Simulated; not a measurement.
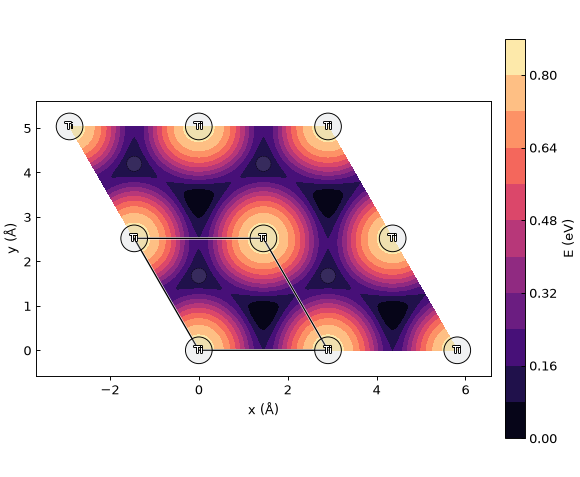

Energy landscape of Cl on a Ti(111) slab cut from the Fm-3m phase, its upper half relaxed before the scan (12 atoms of substrate and one adsorbate in a 2 × 2 cell). Cl is moved over the surface cell; relaxed at each place: the height of the adsorbate's atoms; substrate rigid; the origin of the map has the adsorbate above Ti9. Places are given modulo a cell vector. The map is drawn in real space over the plane of the surface. The scan uses a 6 × 6 grid; 10 points were computed and 26 follow by symmetry. Places are given in fractions of the 1 × 1 surface cell. All energies are given in eV relative to the lowest grid point. All numbers below come from DFT PBE, scalar-relativistic, plane waves, PAW. Settings: cutoff 420 eV, k-mesh 6×6×1, gaussian smearing 0.1 eV, no spin polarisation.

In the figure: filled contours, labelled circles for the atoms of the top layer and small ones for the second layer, the outline of one cell of the 2 × 2 shown. Between grid points the surface is interpolated. 

### Describe this landscape.

The lowest grid point is at a threefold hollow over a third-layer Ti atom, (4/6, 2/6) of the cell vectors. A higher local minimum lies near a threefold hollow over a second-layer Ti atom, (2/6, 4/6) of the cell vectors (0.09 eV above the lowest at that grid point). The highest grid point, the top site over a surface Ti atom, (0/6, 0/6) of the cell vectors, lies 0.85 eV above the lowest. On the interpolated surface the easiest way out of the lowest well to the well at a threefold hollow over a second-layer Ti atom, (2/6, 4/6) of the cell vectors passes a barrier of about 0.16 eV. At the lowest point the adsorbate has 3 Ti at 2.49 Å as nearest neighbours, at the highest 1 Ti at 2.27 Å. Its relaxed height above the top atom is 1.84 Å at the lowest and 2.27 Å at the highest point.

The input of one point:

```yaml
crystal:
  lattice:
    - [5.815089385, 0.0, 0.0]
    - [-2.9075446925, 5.0360151327, 0.0]
    - [0.0, 0.0, 19.993525882]
  atoms:
    - { symbol: Ti, position: [0.3333333333, 0.1666666667, 0.2000647621] }
    - { symbol: Ti, position: [0.3333333333, 0.6666666667, 0.2000647621] }
    - { symbol: Ti, position: [0.8333333333, 0.1666666667, 0.2000647621] }
    - { symbol: Ti, position: [0.8333333333, 0.6666666667, 0.2000647621] }
    - { symbol: Ti, position: [0.1666666667, 0.3333333333, 0.3124429305] }
    - { symbol: Ti, position: [0.1666666667, 0.8333333333, 0.3124429305] }
    - { symbol: Ti, position: [0.6666666667, 0.3333333333, 0.3124429305] }
    - { symbol: Ti, position: [0.6666666667, 0.8333333333, 0.3124429305] }
    - { symbol: Ti, position: [0.0, 0.0, 0.4248138088] }
    - { symbol: Ti, position: [0.0, 0.5, 0.4248138088] }
    - { symbol: Ti, position: [0.5, 0.0, 0.4248138088] }
    - { symbol: Ti, position: [0.5, 0.5, 0.4248138088] }
    - { symbol: Cl, position: [0.3333333333, 0.1666666667, 0.5071744545] }
basis:
  ecutwfc: 420
kpoints:
  mp_grid: { grid: [6, 6, 1] }
hamiltonian:
  xc: pbe
  pseudopotentials: { kind: paw, paw: { folder: soft_1 } }
scf:
  occupations: { method: gaussian, width: 0.1 }
output:
  forces: true
  eigenvalues: true
relax:
  adjacent_minimum: "off"
  f_tol: 0.025
  max_steps: 16
  constraints:
    - { sites: [0, 1, 2, 3, 4, 5, 6, 7, 8, 9, 10, 11] }
    - { sites: [12], fix: xy }
efield:
  axis: 3
  dipole_correction: true
  ramp_width: 0.04
```

Each point was launched as `dft run input.yaml --threads 2 --pin off --max-ram 6144MiB --backend cpu --events-out ev --progress --plain --runs-dir out`. Time for the 10 points that were run: 9.1 min on 2 threads of Intel(R) Xeon(R) 6975P-C (Granite Rapids), on a shared host.
